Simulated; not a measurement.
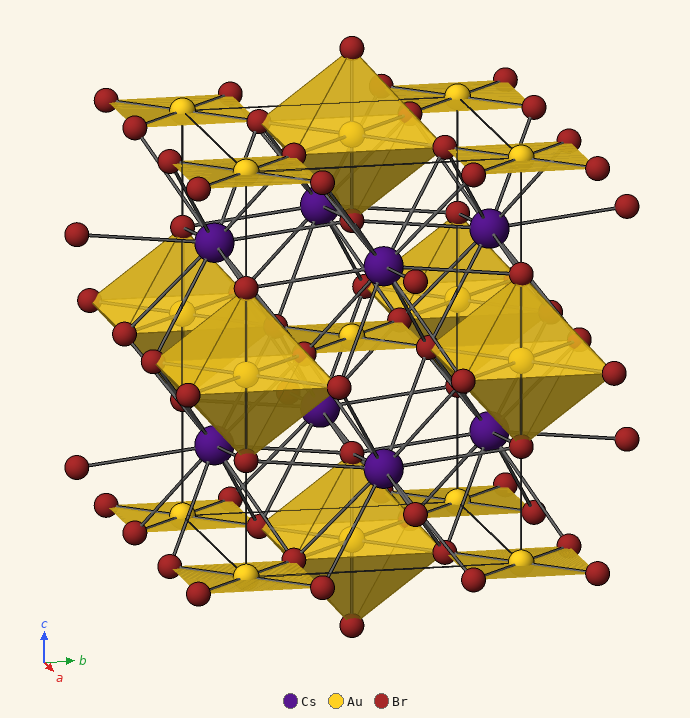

View slightly off an axis, drawn as a polyhedral model. One conventional unit cell is framed, with atoms on its boundary repeated. Some neighbours outside the box are added.

CsAuBr3, space group I4/mmm (No. 139), a = 7.807 Å, b = 7.807 Å, c = 11.486 Å, α = 90.00°, β = 90.00°, γ = 90.00°. It derives from a structure listed in the Materials Project. Earlier steps of the study may have refined or changed the cell and positions. A calculation with the program used it as input.

This one geometry was computed with an electronic-structure code (DFT, plane waves, PAW) at six levels of theory: PBE0, PBE, PBE with spin-orbit coupling, HSE06, r2SCAN and LDA. It was relaxed beforehand with r2SCAN.

### Which level gives the highest pressure at this volume, and what does that say about its equilibrium volume?

Highest: PBE (1.0 GPa) and PBE with spin-orbit coupling (1.0 GPa), which points to the largest equilibrium volume. Lowest, with the smallest volume: LDA (-2.5 GPa). Levels within 0.5 GPa of each other can't be told apart.

### How does the band gap change with the level of theory?

PBE with spin-orbit coupling: a gap of 0.61 eV, indirect; LDA: a gap of 0.63 eV, indirect; PBE: a gap of 0.64 eV, indirect; r2SCAN: a gap of 0.69 eV, indirect; HSE06: a gap of 1.06 eV, indirect; PBE0: a gap of 1.63 eV, indirect.

### Collect the results in a table.

| level | cutoff (eV) | k-mesh of the run's cell | gap (eV) | pressure (GPa) |
| --- | --- | --- | --- | --- |
| PBE0 | 420 | 4×4×4 | 1.63 | 0.1 |
| PBE | 420 | 6×6×6 | 0.64 | 1.0 |
| PBE with spin-orbit coupling | 420 | 6×6×6 | 0.61 | 1.0 |
| HSE06 | 420 | 4×4×4 | 1.06 | 0.2 |
| r2SCAN | 500 | 6×6×6 | 0.69 | 0.0 |
| LDA | 420 | 6×6×6 | 0.63 | -2.5 |

Gaps are taken on the k-mesh, the band path or extra points of each run.

Timing: 6 timed runs behind this (inputs of 10 atoms) needed 14 s to 8 min of wall time each (median 64 s), on 4 threads of Intel Xeon Platinum 8488C (Sapphire Rapids). Of these: LDA single point, 14 s; PBE band structure, 21 s; r2SCAN single point, 25 s; PBE0 single point, 7.3 min; HSE06 single point, 8 min. Launch command: `dft run input.yaml --threads 4 --pin off --max-ram 7372MiB --backend cpu --events-out ev --progress --plain --runs-dir out`. This isn't a like-for-like benchmark. The hosts were shared, and the program was a development build.
